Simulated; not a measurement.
**Run report: Al15As16 (charge −2), single-point calculation (part 2 of 2)**

The same run, continued: Al15As16 (defect cell, 31 atoms in the cell, total charge −2); DFT, PBE, plane waves, PAW, spin-polarised; cutoff 600 eV, 2×2×2 k-mesh, Gaussian smearing of 0.01 eV, collinear spins. The structure derives from a Materials Project entry.

### Output, continued
```
  k-point 0 ↑: bands = ["-28.7585", "-28.7585", "-28.7585", "-28.7585", "-28.7583", "-28.7583", "-28.7579", "-28.7579", "-28.7579", "-28.7578", "-28.7578", "-28.7578", "-28.7575", "-28.7575", "-28.7575", "-28.7571", "-28.7570", "-28.7570", "-28.7570", "-28.7569", "-28.7569", "-28.7569", "-28.7568", "-28.7568", "-28.7514", "-28.7514", "-28.7514", "-28.7514", "-28.7514", "-28.7514", "-28.7512", "-28.7512", "-28.7511", "-28.7511", "-28.7511", "-28.7509", "-28.7491", "-28.7491", "-28.7491", "-28.7490",
      "-28.7490", "-28.7490", "-28.7487", "-28.7487", "-28.7486", "-28.7486", "-28.7486", "-28.7482", "-28.7440", "-28.7440", "-28.7440", "-28.7440", "-28.7438", "-28.7438", "-28.7437", "-28.7437", "-28.7437", "-28.7437", "-28.7437", "-28.7437", "-28.3687", "-28.3687", "-28.3684", "-28.3684", "-28.3684", "-28.3678", "-28.3678", "-28.3678", "-28.3584", "-28.3580", "-28.3580", "-28.3580", "-28.3576", "-28.3576", "-28.3573", "-28.3573", "-28.3573", "-28.3572", "-28.3572", "-28.3572",
      "-5.4006", "-5.4006", "-5.4006", "-5.1834", "-4.4467", "-4.4467", "-4.4467", "-4.4440", "-4.4440", "-4.4308", "-4.4308", "-4.4308", "-4.0465", "-4.0219", "-4.0219", "-4.0219", "0.7528", "0.7528", "0.7528", "0.8080", "0.8080", "0.8080", "0.8107", "0.8107", "0.8553", "0.8553", "0.8553", "1.8312", "2.4425", "2.4425", "2.4425", "2.8242", "3.0845", "3.0845", "3.0845", "3.1100", "3.1100", "3.1274", "3.1274", "3.1274",
      "3.3195", "3.3195", "3.3195", "4.1123", "4.1174", "4.1174", "4.1174", "4.1735", "4.1900", "4.1900", "4.2439", "4.2439", "4.2439", "4.6925", "4.6925", "4.6925", "5.2632", "5.2632", "5.2632", "5.2938", "5.2938", "5.8822", "5.8822", "5.8822", "8.1558", "8.1558", "8.1558", "8.2258", "8.2258", "8.2353", "8.2353", "8.2353", "8.2751", "8.2751", "8.2751", "8.2977", "8.5403", "8.5403", "8.5403", "8.9704",
      "10.5096", "10.5096", "10.5205", "10.5205", "10.5205", "10.6404", "10.6404", "10.6404", "10.7030", "10.7030", "10.7030", "10.8291", "10.8291", "10.8291", "10.8635"]
  k-point 1 ↑: bands = ["-28.7586", "-28.7585", "-28.7584", "-28.7584", "-28.7584", "-28.7583", "-28.7579", "-28.7579", "-28.7579", "-28.7578", "-28.7578", "-28.7578", "-28.7576", "-28.7575", "-28.7574", "-28.7572", "-28.7572", "-28.7571", "-28.7569", "-28.7569", "-28.7569", "-28.7568", "-28.7568", "-28.7568", "-28.7515", "-28.7514", "-28.7514", "-28.7514", "-28.7513", "-28.7513", "-28.7513", "-28.7513", "-28.7511", "-28.7510", "-28.7510", "-28.7510", "-28.7491", "-28.7491", "-28.7490", "-28.7490",
      "-28.7490", "-28.7489", "-28.7489", "-28.7489", "-28.7486", "-28.7484", "-28.7484", "-28.7484", "-28.7441", "-28.7440", "-28.7440", "-28.7439", "-28.7439", "-28.7438", "-28.7438", "-28.7438", "-28.7437", "-28.7437", "-28.7437", "-28.7436", "-28.3687", "-28.3687", "-28.3684", "-28.3684", "-28.3684", "-28.3678", "-28.3678", "-28.3678", "-28.3584", "-28.3580", "-28.3580", "-28.3580", "-28.3576", "-28.3576", "-28.3573", "-28.3573", "-28.3573", "-28.3572", "-28.3572", "-28.3572",
      "-5.7053", "-5.1068", "-5.0301", "-5.0301", "-4.9564", "-4.6413", "-4.6158", "-4.6158", "-4.5673", "-4.3061", "-4.2387", "-4.2387", "-4.2227", "-3.9483", "-3.8857", "-3.8857", "0.5638", "0.5829", "0.7139", "0.7193", "0.7193", "0.7332", "0.8103", "0.8782", "0.8782", "1.0386", "1.5910", "2.0047", "2.0584", "2.0584", "2.5119", "2.5359", "2.5959", "2.5959", "3.0712", "3.1444", "3.3550", "3.3550", "3.4005", "3.8081",
      "3.8081", "3.8370", "3.8782", "3.8998", "3.8998", "3.9654", "3.9724", "3.9828", "3.9828", "4.0626", "4.2538", "4.2538", "4.4945", "4.7263", "4.7322", "4.8482", "4.8482", "4.9251", "4.9877", "5.1339", "5.1339", "5.4533", "5.7825", "5.7825", "7.5788", "8.2766", "8.2766", "8.3988", "8.6180", "8.6180", "8.6479", "8.8027", "8.9891", "9.0384", "9.1495", "9.2047", "9.2892", "9.2892", "9.3001", "9.3573",
      "9.4399", "9.4687", "9.4687", "9.6496", "9.7240", "9.9035", "9.9035", "10.2932", "10.3319", "10.3319", "10.4029", "10.6679", "10.7172", "10.7172", "10.7873"]
  k-point 0 ↓: bands = ["-28.7570", "-28.7570", "-28.7570", "-28.7569", "-28.7567", "-28.7567", "-28.7563", "-28.7563", "-28.7563", "-28.7562", "-28.7562", "-28.7562", "-28.7559", "-28.7559", "-28.7559", "-28.7554", "-28.7553", "-28.7553", "-28.7553", "-28.7553", "-28.7553", "-28.7553", "-28.7551", "-28.7551", "-28.7508", "-28.7508", "-28.7508", "-28.7507", "-28.7507", "-28.7507", "-28.7505", "-28.7505", "-28.7503", "-28.7503", "-28.7503", "-28.7501", "-28.7478", "-28.7478", "-28.7478", "-28.7478",
      "-28.7478", "-28.7478", "-28.7476", "-28.7476", "-28.7475", "-28.7475", "-28.7475", "-28.7472", "-28.7435", "-28.7434", "-28.7434", "-28.7434", "-28.7432", "-28.7432", "-28.7431", "-28.7431", "-28.7431", "-28.7431", "-28.7431", "-28.7431", "-28.3633", "-28.3633", "-28.3631", "-28.3631", "-28.3631", "-28.3626", "-28.3626", "-28.3626", "-28.3486", "-28.3486", "-28.3486", "-28.3485", "-28.3485", "-28.3478", "-28.3478", "-28.3478", "-28.3455", "-28.3446", "-28.3446", "-28.3446",
      "-5.3907", "-5.3907", "-5.3907", "-5.1631", "-4.4388", "-4.4388", "-4.4388", "-4.4357", "-4.4357", "-4.4227", "-4.4227", "-4.4227", "-4.0037", "-3.9710", "-3.9710", "-3.9710", "0.7590", "0.7590", "0.7590", "0.8154", "0.8154", "0.8154", "0.8200", "0.8200", "0.8677", "0.8677", "0.8677", "1.8539", "2.4533", "2.4533", "2.4533", "2.8356", "3.0930", "3.0930", "3.0930", "3.1238", "3.1238", "3.1349", "3.1349", "3.1349",
      "3.3366", "3.3366", "3.3366", "4.1262", "4.1262", "4.1262", "4.1768", "4.1840", "4.2032", "4.2032", "4.2593", "4.2593", "4.2593", "4.7240", "4.7240", "4.7240", "5.2740", "5.2740", "5.2740", "5.3050", "5.3050", "5.9526", "5.9526", "5.9526", "8.1624", "8.1624", "8.1624", "8.2331", "8.2331", "8.2398", "8.2398", "8.2398", "8.2819", "8.2819", "8.2819", "8.3055", "8.5511", "8.5511", "8.5511", "8.9840",
      "10.5152", "10.5152", "10.5260", "10.5260", "10.5260", "10.6506", "10.6506", "10.6506", "10.7105", "10.7105", "10.7105", "10.8403", "10.8403", "10.8403", "10.8731"]
  k-point 1 ↓: bands = ["-28.7571", "-28.7569", "-28.7569", "-28.7568", "-28.7568", "-28.7567", "-28.7563", "-28.7563", "-28.7563", "-28.7562", "-28.7562", "-28.7562", "-28.7560", "-28.7558", "-28.7557", "-28.7556", "-28.7556", "-28.7554", "-28.7552", "-28.7552", "-28.7552", "-28.7552", "-28.7551", "-28.7551", "-28.7509", "-28.7509", "-28.7507", "-28.7507", "-28.7507", "-28.7507", "-28.7506", "-28.7506", "-28.7503", "-28.7503", "-28.7502", "-28.7502", "-28.7479", "-28.7478", "-28.7478", "-28.7478",
      "-28.7477", "-28.7477", "-28.7477", "-28.7477", "-28.7475", "-28.7473", "-28.7473", "-28.7473", "-28.7435", "-28.7434", "-28.7434", "-28.7433", "-28.7433", "-28.7432", "-28.7432", "-28.7432", "-28.7431", "-28.7431", "-28.7431", "-28.7430", "-28.3633", "-28.3633", "-28.3631", "-28.3631", "-28.3631", "-28.3626", "-28.3626", "-28.3626", "-28.3486", "-28.3486", "-28.3486", "-28.3485", "-28.3485", "-28.3478", "-28.3478", "-28.3478", "-28.3455", "-28.3446", "-28.3446", "-28.3446",
      "-5.6937", "-5.0990", "-5.0190", "-5.0190", "-4.9435", "-4.6321", "-4.6032", "-4.6032", "-4.5554", "-4.2979", "-4.2281", "-4.2281", "-4.1765", "-3.9006", "-3.8428", "-3.8428", "0.5703", "0.5914", "0.7205", "0.7286", "0.7286", "0.7432", "0.8174", "0.8877", "0.8877", "1.0490", "1.6083", "2.0122", "2.0703", "2.0703", "2.5245", "2.5439", "2.6070", "2.6070", "3.0976", "3.1555", "3.3654", "3.3654", "3.4304", "3.8169",
      "3.8169", "3.8426", "3.8873", "3.9077", "3.9077", "3.9772", "3.9869", "3.9983", "3.9983", "4.0798", "4.2748", "4.2748", "4.5158", "4.7409", "4.7770", "4.8627", "4.8627", "4.9401", "5.0039", "5.1474", "5.1474", "5.5242", "5.8545", "5.8545", "7.5847", "8.2847", "8.2847", "8.4054", "8.6261", "8.6261", "8.6561", "8.8159", "9.0005", "9.0457", "9.1553", "9.2108", "9.2968", "9.2968", "9.3073", "9.3646",
      "9.4525", "9.4779", "9.4779", "9.6600", "9.7306", "9.9142", "9.9142", "10.3024", "10.3397", "10.3397", "10.4105", "10.6876", "10.7241", "10.7241", "10.7929"]
```

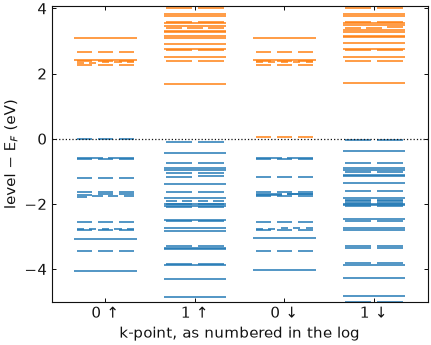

**Figure 1.** Kohn–Sham levels near the Fermi level (dotted) at the few k-points that the log prints; levels within 0.02 eV of each other stand side by side. The system is metallic on the full mesh.

### Summary

| quantity | value |
| --- | --- |
| outcome | converged |
| electrons treated | 287 |
| free energy | −85760.4813 eV |
| Fermi energy | 5.885 eV |
| gap on the k-point mesh | none (metallic) |
| net moment of the cell | 0.50 μB |
| integrated absolute moment | 0.52 μB |
| largest force (length of the vector) | 0.032 eV/Å |
| hardware | 4 threads of Arm Neoverse V1, 24 GiB of memory available, shared host |
| wall time | 55 s (CPU time 3.5 min) |
| peak memory | 3.9 GiB |

### Notes

Settings noted for this run: basis.ecutwfc set to 600 eV (from 420).
